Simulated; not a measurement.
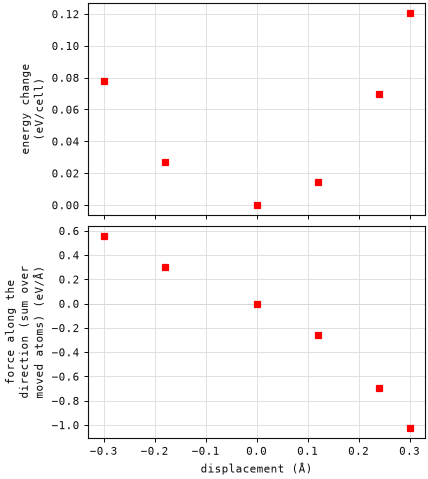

The figure shows the energy change and force along the direction (sum over moved atoms) against displacement for SnClF, space group P4/nmm (No. 129).

The given structure:
```xyz
6
Lattice="3.9713 0.0000 0.0000 0.0000 3.9713 0.0000 0.0000 0.0000 7.2420" Properties=species:S:1:pos:R:3 pbc="T T T"
Sn    0.0000    1.9856    5.7642
Sn    1.9856    0.0000    1.4778
Cl    1.9856    0.0000    4.7163
Cl    0.0000    1.9856    2.5257
F     1.9856    1.9856    0.0000
F     0.0000    0.0000    0.0000
```

Calculation: one atom of a crystal moved along a line, all else fixed, by plane-wave density functional theory with PAW datasets, free energies less that of the undisturbed cell; scalar-relativistic. Level: PBEsol, no spin polarisation.

```csv
setting,value
wave cutoff,420 eV
k mesh,8×8×4
occupations,Gaussian
smearing width,0.05 eV
k shift,"(0, 0, 0) (mesh steps)"
start,relaxed
moved atom,1
direction,"(-0.8022, 0, 0.597) (Cartesian unit vector)"
```

The point at displacement −0.06 Å is left out of the plot. What does the calculation give there?

```json
{"displacement (Å)": "-0.06", "energy change (eV/cell)": "0.0030", "force along the direction (sum over moved atoms) (eV/Å)": "0.10"}
```

Run times: 7 of the runs behind this (PBEsol single point; inputs of 6 atoms) needed 26 to 56 s of wall time each (median 52 s), on one thread of Intel Xeon at 2.5 GHz (Skylake/Cascade Lake). Launch command: `dft run input.yaml --threads 1 --pin off --max-ram 2560MiB --backend cpu --events-out ev --progress --plain --runs-dir out`. The hosts were shared, so the times are rough. The program was a development build.
